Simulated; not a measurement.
The input:

```yaml
crystal:
  lattice:
    - [0.0, 3.49531583, 2.1227694152]
    - [1.2516321, 0.0, 2.1227694152]
    - [1.2516321, 3.49531583, 0.0]
  atoms:
    - { symbol: "N", position: [0.66665134, 0.66665134, 0.33334866] }
    - { symbol: B, position: [4.865e-05, 4.865e-05, 0.99995135] }
kpoints:
  mp_grid: { grid: [13, 13, 13] }
  band_path:
    path:
      - [0.0, 0.0, 0.0]
      - [-0.5, -0.5, 0.0]
      - [-1.0, -0.5, -0.5]
      - [-0.5, 0.0, -0.5]
      - [0.0, 0.0, 0.0]
      - [0.0, -0.3689704303, -0.3689704303]
      - [-0.5, -0.6951432256, -0.1951432256]
      - [-0.5, -0.5, 0.0]
    npoints: 8
scf:
  occupations: { method: fermi_dirac, width: 0.05 }
hamiltonian:
  xc: pbe
  pseudopotentials: { kind: all_electron, lapw: { basis_error: 0.001 } }
output:
  forces: true
  stress: true
  eigenvalues: true
```

System: BN, space group Fmm2, 2 atoms in the primitive cell, strain z of −0.02.

Computed with an electronic-structure code: PBE, all-electron LAPW, no spin polarisation, no spin-orbit coupling, 13×13×13 k mesh, Fermi-Dirac smearing of 0.05 eV.

What does the calculation give for the electronic structure? The path is Γ–Y–T–Z–Γ–X–A1–Y.

A wide-gap semiconductor or insulator. The gap along this path is 3.90 eV and indirect, from the valence-band top between A1 and Y to the conduction-band bottom at T; the smallest direct gap is 4.64 eV, between Γ and X. The direct gaps are 6.20 eV at Γ, 6.28 eV at Y and 5.31 eV at T.

LDA, GGA and most meta-GGA functionals understate gaps. The cell is at 11 GPa in this functional. Most measured crystals of this composition in the Crystallography Open Database have another space group (No. 194). In reduced coordinates of the cell that was run, Y is (−0.5, −0.5, 0), T is (−1, −0.5, −0.5), Z is (−0.5, 0, −0.5), X is (0, −0.369, −0.369) and A1 is (−0.5, −0.695, −0.195).

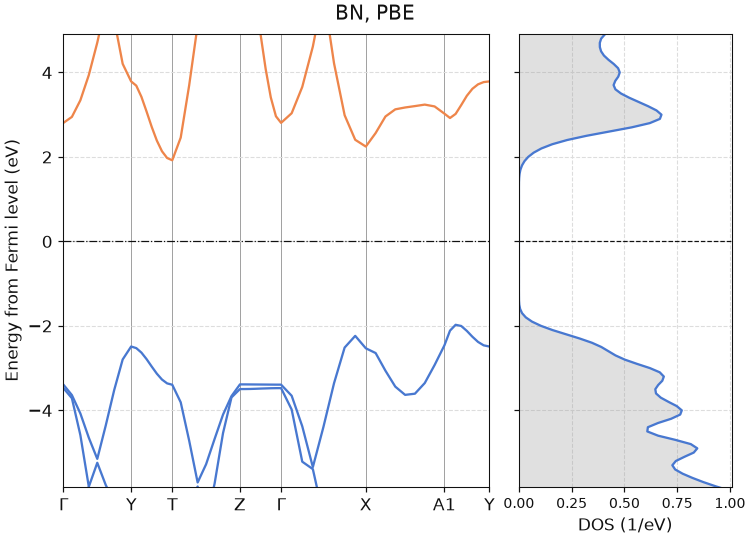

Band structure and density of states. Energies are counted from the Fermi level. The path runs straight from each named point to the next. The DOS curve is built from the levels of the k mesh with Gaussians 0.55 eV wide, which also blur the band edges; ripples of that width can come from the mesh.

The PBE band structure behind this (2 atoms in its input) took 54 s on one thread of Arm Neoverse V2, with a peak memory of 0.6 GiB. Launch command: `dft run input.yaml --threads 1 --pin off --max-ram 3072MiB --backend cpu --events-out ev --progress --plain --runs-dir out`. The host was shared, and the program was a development build.
